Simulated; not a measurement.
# Geometry relaxation, with input and output: Ge (part 1 of 2)

The run: geometry relaxation of Ge (I4₁/amd, 4 atoms in the cell). Method and program: DFT r2SCAN, scalar-relativistic, plane waves, PAW, no spin polarisation.

The structure derives from a Materials Project entry. It belongs to a series of runs on one base structure; here: uniaxial strain along c, a, b and atoms relaxed: -4.0 %.

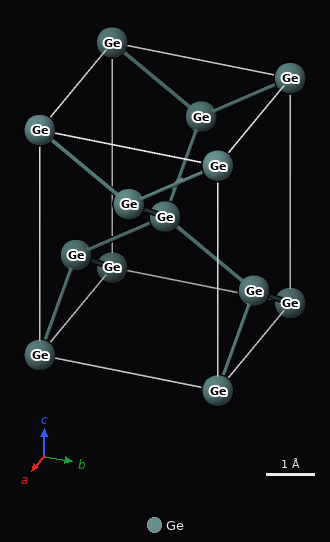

**Figure 1.** The input geometry (ball-and-stick view of the cell of the calculation, seen at an oblique angle). Near neighbours in the crystal (not all of them lie inside the picture): Ge has 4 Ge at 2.44 Å.

### Key numbers

| quantity | value |
| --- | --- |
| outcome | converged |
| space group (tolerance 0.01 Å) | I4₁/amd (141) |
| electrons treated | 56 |
| free energy | −17211.5804 eV |
| Fermi energy | 8.850 eV |
| gap on the k-point mesh | 0.16 eV |
| pressure | 1.32 GPa |
| final volume | 89.75 Å³ |
| largest force (length of the vector) at the end | under 0.001 eV/Å |
| final cell | a = 4.059 Å, b = 4.059 Å, c = 5.448 Å, α = 90.00°, β = 90.00°, γ = 90.00° |
| hardware | 1 thread of Intel Xeon @ 2.90GHz (Ice Lake), 192 GiB of memory available, shared host |
| wall time | 99 s |
| peak memory | 0.71 GiB |

### Input
```yaml
crystal:
  lattice:
    - [2.8658013785, 2.8658013785, 0.0]
    - [-2.8658013785, 2.8658013785, 0.0]
    - [0.0, 0.0, 5.4478600462]
  atoms:
    - { symbol: Ge, position: [0.5, 0.5, 0.5] }
    - { symbol: Ge, position: [0.5, 0.0, 0.25] }
    - { symbol: Ge, position: [0.0, 0.0, 0.0] }
    - { symbol: Ge, position: [0.0, 0.5, 0.75] }
basis:
  ecutwfc: 500
kpoints:
  mp_grid: { grid: [10, 10, 6] }
hamiltonian:
  xc: r2scan
scf:
  occupations: { method: gaussian, width: 0.02 }
output:
  forces: true
  stress: true
  eigenvalues: true
  write_density: true
  write_potential: true
  elf: true
  volumetric_format: npy
relax:
  adjacent_minimum: "off"
  f_tol: 0.008
  max_steps: 40
  cell: { stress_tol: 0.015, fix: [c, angles] }
```

Command:
```bash
dft run input.yaml --threads 1 --pin off --max-ram 2560MiB --backend cpu --events-out ev --progress --plain --runs-dir out
```

### What the program printed
```
Engine: dft, x86_64-unknown-linux-gnu
Pseudopotentials: kind: paw
Pseudopotential: Ge, paw, valence charge 14, recommended cutoff 500 eV (meta_gga), Ge.paw
Functional definition: r2SCAN
  parameter k0 = 0.174
  parameter k1 = 0.065
  parameter a1 = 4.9479
  exchange = r2scan_x(k0 = k0, k1 = k1, a1 = a1)
  correlation = r2scan_c
Crystal: 4 atoms, lattice volume = 89.485 Å³
Basis set: ecut = 500 eV, 2291 PW (Γ), exchange–correlation on 120×120×160 points (64 copies of the dense FFT grid, shifted against one another)
Bands: 34, of which v1, the nominal top of the filled ones, is band 28 counted from 1 (27 counted from 0)
Symmetry: 32 space group operations
Space group: I41/amd (ITA 141), of the structure as read, at distance tolerance 4.5e-5 Å
k-points: 84 of 600
Non-local potential: Ge, projectors of the file, l = 0: 2, l = 1: 2, l = 2: 3, l = 3: 1
PAW form: soft (Blöchl's): semilocal exchange-correlation on the pseudo side does not see the compensation charge
PAW frozen core: Ge, regenerated for the run's functional (the file was generated under x = pbe(κ = 0.804, μ = 0.2195149727645171), c = pbe(β = 0.06672455060314922))
PAW one-centre angular grid: Ge, 590 points (default); XC on 160 Gauss nodes
Initial density: superposition of atomic densities (neutral atoms: chi_scale 0, normalization atom), corrected by the library's trained network
Initial wavefunctions: pseudopotential atomic-orbital guess
Functional: x = r2scan, c = r2scan; τ floored in thin density (d = 2e-4 eV/Å³)
SCF iter   1: F=—  HF=-17211.560109 eV  |F-HF|=—  |Δ(HF+E_count)|=         —  Δρ=6.58e-3  dr2=1.26e-2  dr2_τ=9.42e-3  ethr=1.77e-3  ⟨swp⟩=6.8  Hψ=10697  notcnv=0
preconditioner: auto → Resta (q_TF=auto, 2.523 Å⁻¹)  ε∞=2.5  [insulator: Δε(μ)=0.157 eV  Ē_g=23.623 eV  σ=0.020 eV  W_gap=1.00  n_scr=28 (ndim 8)  ℏωp=29.4 eV  f_vac=0.070  D(μ)=0.00/eV (n_scr^D=0)  ε∞_Penn≈2.5]
SCF iter   2: F=—  HF=-17211.580097 eV  |F-HF|=—  |Δ(HF+E_count)|=   2.00e-2  Δρ=1.48e-3  dr2=7.28e-4  dr2_τ=5.71e-5  ethr=2.25e-5  ⟨swp⟩=2.5  Hψ=6312  notcnv=0  defer=149
SCF iter   3: F=—  HF=-17211.580098 eV  |F-HF|=—  |Δ(HF+E_count)|=   1.64e-6  Δρ=1.12e-3  dr2=3.37e-4  dr2_τ=3.91e-6  ethr=1.30e-6  ⟨swp⟩=2.0  Hψ=4389  notcnv=0  defer=149
SCF iter   4: F=—  HF=-17211.580192 eV  |F-HF|=—  |Δ(HF+E_count)|=   9.34e-5  Δρ=5.09e-5  dr2=1.61e-6  dr2_τ=8.65e-8  ethr=6.02e-7  ⟨swp⟩=3.0  Hψ=5139  notcnv=0  defer=149
SCF iter   5: F=—  HF=-17211.580179 eV  |F-HF|=—  |Δ(HF+E_count)|=   1.26e-5  Δρ=1.33e-5  dr2=1.02e-7  dr2_τ=1.56e-9  ethr=2.87e-9  ⟨swp⟩=2.0  Hψ=5059  notcnv=0  defer=149
SCF iter   6: F=-17211.580179 eV  HF=-17211.580179 eV  |F-HF|=2.89e-9  |Δ(HF+E_count)|=   5.02e-8  Δρ=2.22e-6  dr2=2.88e-9  dr2_τ=3.92e-11  ethr=1.79e-10  ⟨swp⟩=11.5  Hψ=17108  notcnv=0
SCF 1 converged in 6 iterations: F = -17211.580179 eV  dr2 = 2.88e-9
  greatest PAW one-centre occupation: 0.998 electrons in one spin orbital (limit 2), on the Ge atom at site 3 (counted from 0), in its partial waves of l = 2
relax step   1: F+E_penalty+E_count = -17211.58017921 eV  Δ(F+E_penalty+E_count) = +0.000e0 eV  max|allowed force component| = 8.674e-18 eV/Å  Δτ_max = 0.0000 Å  P = +1.551 GPa  Ω = 89.485 Å³  fix = [c, alpha, beta, gamma]  reactions: c +4.115 GPa  (6 SCF iters, dr2 threshold 1.00e-7 eV, accepted)
Crystal: 4 atoms, lattice volume = 89.728 Å³
Initial density: handed on by an earlier stage of this run
Initial wavefunctions: those handed on with the density
iter 1 solved again at ethr=3.86e-8 eV; its pass at ethr=3.10e-3 eV (dr2=2.16e-5 eV) is discarded
SCF iter   1: F=—  HF=-17211.580194 eV  |F-HF|=—  |Δ(HF+E_count)|=         —  Δρ=1.16e-4  dr2=1.57e-5  dr2_τ=3.35e-5  ethr=3.86e-8  ⟨swp⟩=2.0  Hψ=13075  notcnv=0
preconditioner: auto → Resta (q_TF=auto, 2.522 Å⁻¹)  ε∞=2.6  [insulator: Δε(μ)=0.162 eV  Ē_g=23.461 eV  σ=0.020 eV  W_gap=1.00  n_scr=28 (ndim 8)  ℏωp=29.3 eV  f_vac=0.069  D(μ)=0.00/eV (n_scr^D=0)  ε∞_Penn≈2.6]
SCF iter   2: F=—  HF=-17211.580323 eV  |F-HF|=—  |Δ(HF+E_count)|=   1.29e-4  Δρ=9.13e-5  dr2=8.59e-6  dr2_τ=4.04e-8  ethr=2.81e-8  ⟨swp⟩=3.0  Hψ=5247  notcnv=0
SCF iter   3: F=—  HF=-17211.580325 eV  |F-HF|=—  |Δ(HF+E_count)|=   1.90e-6  Δρ=2.43e-5  dr2=5.15e-7  dr2_τ=3.08e-8  ethr=1.53e-8  ⟨swp⟩=2.0  Hψ=5181  notcnv=0
SCF iter   4: F=—  HF=-17211.580325 eV  |F-HF|=—  |Δ(HF+E_count)|=   6.57e-7  Δρ=1.99e-5  dr2=2.26e-7  dr2_τ=3.40e-9  ethr=3.22e-10  ⟨swp⟩=9.2  Hψ=19604  notcnv=0
SCF iter   5: F=-17211.580325 eV  HF=-17211.580325 eV  |F-HF|=1.90e-8  |Δ(HF+E_count)|=   1.17e-7  Δρ=6.87e-6  dr2=2.29e-8  dr2_τ=2.37e-10  ethr=3.22e-10  ⟨swp⟩=7.2  Hψ=15621  notcnv=0
SCF 2 converged in 5 iterations: F = -17211.580325 eV  dr2 = 2.29e-8
relax step   2: F+E_penalty+E_count = -17211.58032486 eV  Δ(F+E_penalty+E_count) = -1.457e-4 eV  max|allowed force component| = 5.204e-17 eV/Å  Δτ_max = 0.0000 Å  P = +1.337 GPa  Ω = 89.728 Å³  energy of the carried Pulay correction = -7.793e-5 eV  fix = [c, alpha, beta, gamma]  reactions: c +3.960 GPa  (5 SCF iters, dr2 threshold 1.80e-7 eV, accepted)
Crystal: 4 atoms, lattice volume = 89.755 Å³
iter 1 solved again at ethr=4.09e-10 eV; its pass at ethr=3.10e-3 eV (dr2=2.29e-7 eV) is discarded
SCF iter   1: F=—  HF=-17211.580317 eV  |F-HF|=—  |Δ(HF+E_count)|=         —  Δρ=1.00e-5  dr2=1.62e-7  dr2_τ=3.80e-7  ethr=4.09e-10  ⟨swp⟩=2.1  Hψ=13020  notcnv=0
preconditioner: auto → Resta (q_TF=auto, 2.522 Å⁻¹)  ε∞=2.6  [insulator: Δε(μ)=0.159 eV  Ē_g=23.460 eV  σ=0.020 eV  W_gap=1.00  n_scr=28 (ndim 8)  ℏωp=29.3 eV  f_vac=0.069  D(μ)=0.00/eV (n_scr^D=0)  ε∞_Penn≈2.6]
SCF iter   2: F=—  HF=-17211.580319 eV  |F-HF|=—  |Δ(HF+E_count)|=   1.31e-6  Δρ=7.75e-6  dr2=8.20e-8  dr2_τ=4.76e-10  ethr=2.89e-10  ⟨swp⟩=2.8  Hψ=5226  notcnv=0
SCF iter   3: F=—  HF=-17211.580319 eV  |F-HF|=—  |Δ(HF+E_count)|=   2.12e-8  Δρ=2.75e-6  dr2=6.97e-9  dr2_τ=2.71e-10  ethr=1.46e-10  ⟨swp⟩=2.0  Hψ=5205  notcnv=0
SCF iter   4: F=-17211.580319 eV  HF=-17211.580319 eV  |F-HF|=4.29e-10  |Δ(HF+E_count)|=   5.57e-9  Δρ=1.40e-6  dr2=1.26e-9  dr2_τ=2.33e-11  ethr=3.03e-12  ⟨swp⟩=6.8  Hψ=14913  notcnv=0
SCF 3 converged in 4 iterations: F = -17211.580319 eV  dr2 = 1.26e-9
relax step   3: F+E_penalty+E_count = -17211.58031860 eV  Δ(F+E_penalty+E_count) = +6.260e-6 eV  max|allowed force component| = 4.120e-18 eV/Å  Δτ_max = 0.0000 Å  P = +1.315 GPa  Ω = 89.755 Å³  energy of the carried Pulay correction = -8.631e-5 eV  fix = [c, alpha, beta, gamma]  reactions: c +3.944 GPa  (4 SCF iters, dr2 threshold 1.70e-9 eV, accepted)
Initial wavefunctions: pseudopotential atomic-orbital guess (no wavefunctions were taken with the density)
iter 1 solved again at ethr=2.72e-7 eV; its pass at ethr=3.10e-3 eV (dr2=1.52e-4 eV) is discarded
SCF iter   1: F=—  HF=-17211.580371 eV  |F-HF|=—  |Δ(HF+E_count)|=         —  Δρ=6.08e-5  dr2=5.87e-8  dr2_τ=5.77e-9  ethr=2.72e-7  ⟨swp⟩=2.9  Hψ=17093  notcnv=0
eigensolver tolerance schedule: the retry pair's looser diagonalisation over-reported the residual by 2591.58 of it (diagonalisation noise at 0.29 of the residual, at the tolerance the schedule requests for it); recorded, not acted on — ethr = c·dr2/N_el stays at c = 1.0e-1
preconditioner: auto → Resta (q_TF=auto, 2.522 Å⁻¹)  ε∞=2.6  [insulator: Δε(μ)=0.159 eV  Ē_g=23.461 eV  σ=0.020 eV  W_gap=1.00  n_scr=28 (ndim 8)  ℏωp=29.3 eV  f_vac=0.068  D(μ)=0.00/eV (n_scr^D=0)  ε∞_Penn≈2.6]
SCF iter   2: F=—  HF=-17211.580396 eV  |F-HF|=—  |Δ(HF+E_count)|=   2.57e-5  Δρ=3.08e-5  dr2=1.79e-8  dr2_τ=1.87e-7  ethr=1.05e-10  ⟨swp⟩=2.1  Hψ=5218  notcnv=0
SCF iter   3: F=—  HF=-17211.580402 eV  |F-HF|=—  |Δ(HF+E_count)|=   5.73e-6  Δρ=7.39e-6  dr2=1.13e-9  dr2_τ=1.08e-8  ethr=3.20e-11  ⟨swp⟩=2.1  Hψ=5221  notcnv=0
SCF iter   4: F=—  HF=-17211.580403 eV  |F-HF|=—  |Δ(HF+E_count)|=   4.10e-7  Δρ=4.83e-7  dr2=1.27e-10  dr2_τ=1.89e-11  ethr=2.01e-12  ⟨swp⟩=2.5  Hψ=5268  notcnv=0
SCF iter   5: F=—  HF=-17211.580403 eV  |F-HF|=—  |Δ(HF+E_count)|=   1.28e-9  Δρ=1.62e-7  dr2=1.03e-11  dr2_τ=1.19e-12  ethr=1.00e-12  ⟨swp⟩=2.0  Hψ=5179  notcnv=0
SCF iter   6: F=-17211.580403 eV  HF=-17211.580403 eV  |F-HF|=1.09e-11  |Δ(HF+E_count)|=  1.09e-11  Δρ=2.68e-8  dr2=2.65e-13  dr2_τ=1.30e-14  ethr=1.00e-12  ⟨swp⟩=5.0  Hψ=10923  notcnv=0
SCF 4 converged in 6 iterations: F = -17211.580403 eV  dr2 = 2.65e-13
relax step   4: F+E_penalty+E_count = -17211.58040260 eV  Δ(F+E_penalty+E_count) = -8.400e-5 eV  max|allowed force component| = 1.735e-18 eV/Å  Δτ_max = 0.0000 Å  P = +1.315 GPa  Ω = 89.755 Å³  fix = [c, alpha, beta, gamma]  reactions: c +3.944 GPa  stress off target by 7.11e-4 GPa on what of the cell is left free  SCF on the basis re-selected at this cell (its energy is not comparable with the rows above)  (6 SCF iters)
```

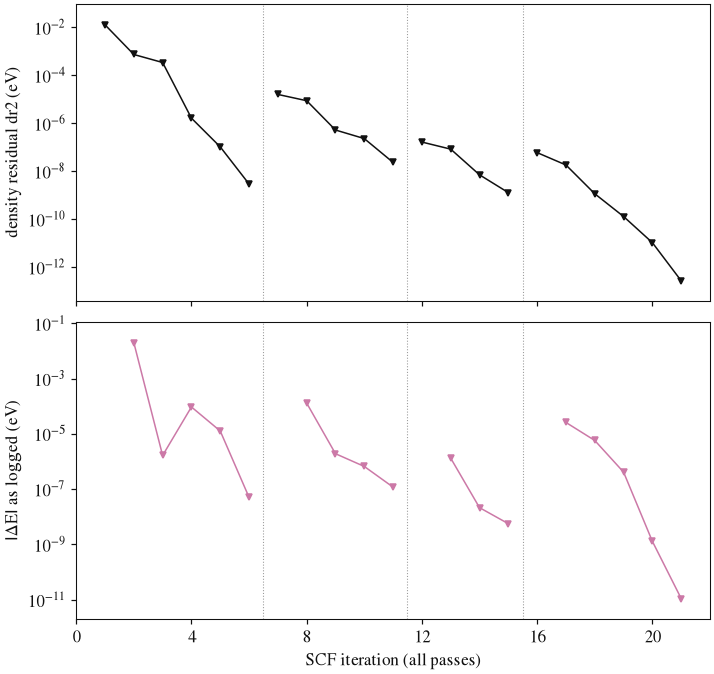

**Figure 2.** Convergence of the self-consistent field: density residual dr2 and size of the energy change against the SCF iteration. The dotted lines part the SCF passes of the relaxation: geometry steps, rejected trials and re-solves on a re-selected basis. The passes take 6, 5, 4 and 6 iterations.

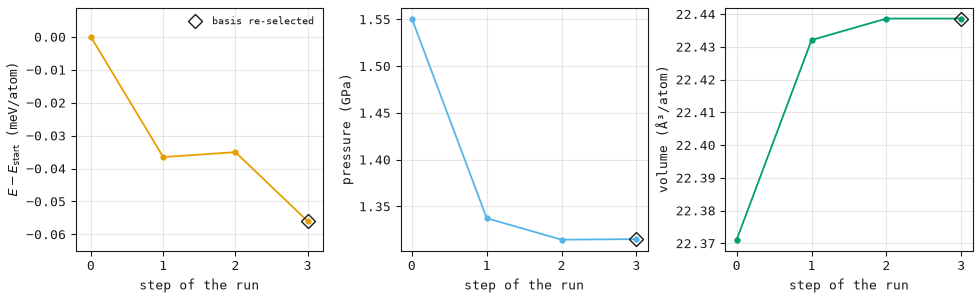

**Figure 3.** Progress of the relaxation, step by step (the first geometry is step 0 here and step 1 in the log). Over 2 geometry steps the energy falls by next to nothing (0.0 meV per atom). All forces vanish by symmetry, so only the cell relaxes. Pressure: 1.55 GPa at the start and 1.32 GPa at the end. The atoms keep their places relative to the cell (all moves are under 0.005 Å). The volume changes by +0.3 %, with a = b 4.053 → 4.059 Å (+0.2 %), c stays at 5.448 Å. The space group stays I4_1/amd (No. 141). A last SCF at the same geometry on a re-selected plane-wave basis shifts the energy by next to nothing (0.0 meV per atom). (Atoms are counted from 1 in the order of the input.)
